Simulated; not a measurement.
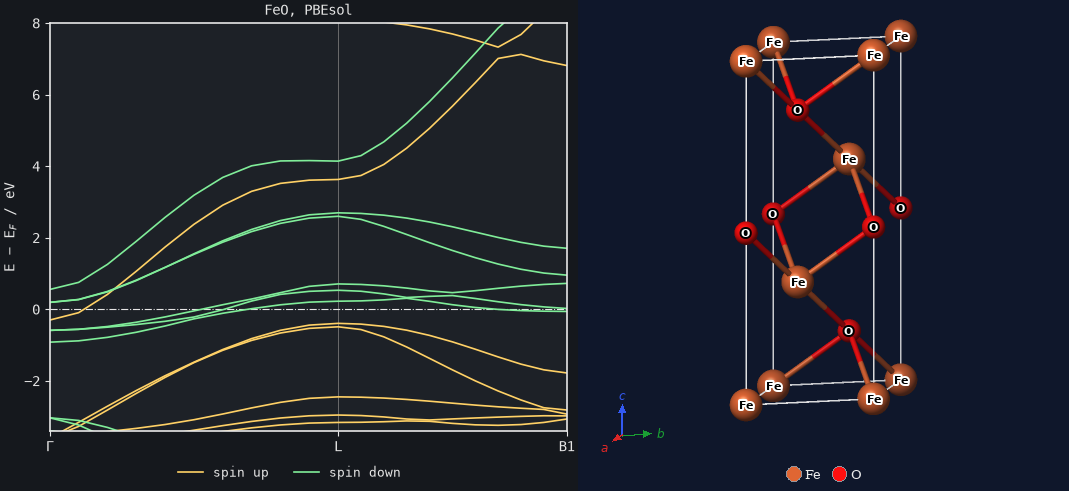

Band structure, beside the structure. Energies are counted from the Fermi level.

Structure: FeO, space group R-3m (No. 166), 2 atoms in the primitive cell, strain z of 0.04; a = 3.038 Å, c = 7.861 Å (hexagonal axes).

Method: PBEsol, all-electron LAPW, collinear spin, ferromagnetic start, no spin-orbit coupling, 11×11×11 k mesh, Fermi-Dirac smearing of 0.05 eV.

**Is there a gap at the Fermi level?**

A metal: 1 spin-up and 3 spin-down bands cross the Fermi level along this path.

**On which lines of the path do bands cross the Fermi level?**

Bands cross the Fermi level on every line of the path.

The run ends ferromagnetic, with 4.00 μB a cell. A cell with one magnetic atom can't hold antiferromagnetic order, which such compounds often take. Semilocal functionals often make such compounds metallic where correlation or magnetic order opens a gap, which also shifts bond lengths. The cell is at −16 GPa in this functional. Bands are joined in order of energy, so crossings between the computed points show as kinks or gaps. In reduced coordinates of the cell that was run, L is (0.5, 0, 0) and B1 is (0.5, 0.241, −0.241).

Timing: the PBEsol band structure behind this (2 atoms in its input) took 26 s (wall time) on 2 threads of AMD EPYC 7R13 (Zen 3), with a peak memory of 0.65 GiB. The command was `dft run input.yaml --threads 2 --pin off --max-ram 6144MiB --backend cpu --events-out ev --progress --plain --runs-dir out`. The host was shared, and the program was a development build.
